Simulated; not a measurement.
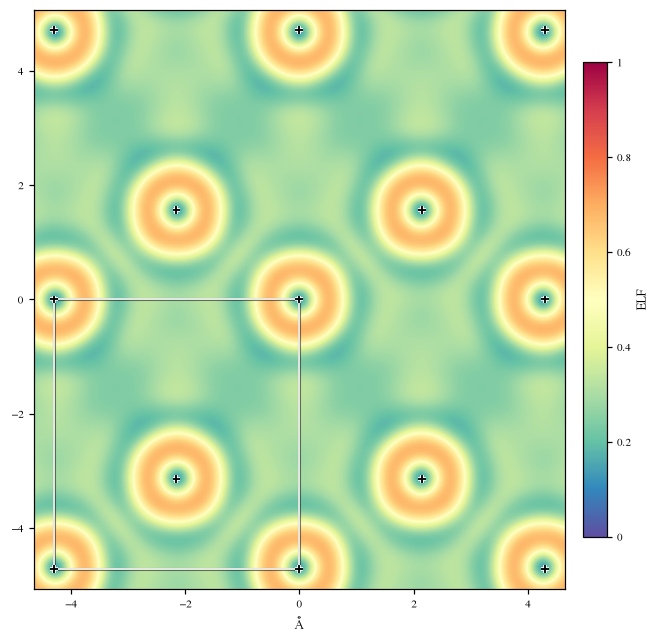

The ELF on a plane through atoms (crosses mark nuclei in the plane).

All numbers below come from DFT PBE, scalar-relativistic, plane waves, PAW.

Candidates:
A. Al, a = 3.99 Å, b = 3.99 Å, c = 3.99 Å, α = 90.00°, β = 90.00°, γ = 90.00°. Space group Fm-3m; a cell that goes back to a database of computed crystals (as listed there, or changed since), not necessarily the ambient phase; computed pressure about 3 GPa in this cell; computed without spin polarisation.
B. Ru, a = 2.72 Å, b = 2.72 Å, c = 4.30 Å, α = 90.00°, β = 90.00°, γ = 120.00°. Space group P6₃/mmc; computed without spin polarisation.

### Which candidate gave the map?

Candidate B: Ru on the (110) plane of the conventional cell, which holds Ru. Ru–Ru (2.66 Å): the ELF is about 0.35 at the midpoint.

Timing: of two timed runs behind this, the shorter took 2.9 s of wall time and the longer 4.9 s, on 1 to 4 threads of Intel Xeon 6975P-C (Granite Rapids) or Intel Xeon Platinum 8488C (Sapphire Rapids). The hosts were shared with other jobs. The program was a development build.
